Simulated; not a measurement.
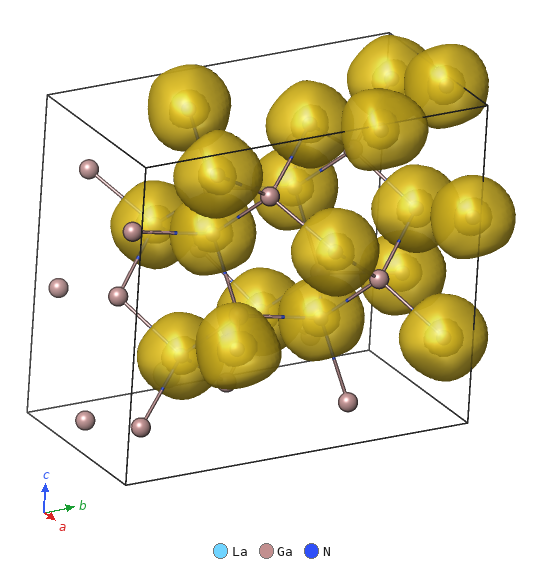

LaGa17N18 (cell with a defect). Isosurface of the ELF at 0.65 (yellow), seen slightly off an axis. Core shells and regions of very low density are left out. Sticks mark near contacts.

Theory: DFT PBEsol, scalar-relativistic, plane waves, PAW.

Core electrons are frozen (PAW), and the valence fields are smoothed inside the atomic spheres.

What do the ELF domains correspond to?

Answer. The ELF exceeds this value in 18 regions wrapped around N (the valence shell of each), counted in one cell of 36 atoms. Regions shared between cells count once.

Values along some short contacts:
Ga–N (1.88 Å): the ELF peaks at about 0.85 in the valence shell of N, 0.6 Å from its nucleus, and is about 0.50 at the midpoint. La–N (2.26 Å): the ELF peaks at about 0.85 in the valence shell of N, 0.6 Å from its nucleus, and drops to about 0.35 between the two atoms (a largely ionic contact).

Run time: the PBEsol relaxation behind this (36 atoms in its input) took 36 s of wall time on 8 threads of Arm Neoverse V2, with a peak memory of 1.2 GiB. The host was shared, so the time is rough. The program was a development build.
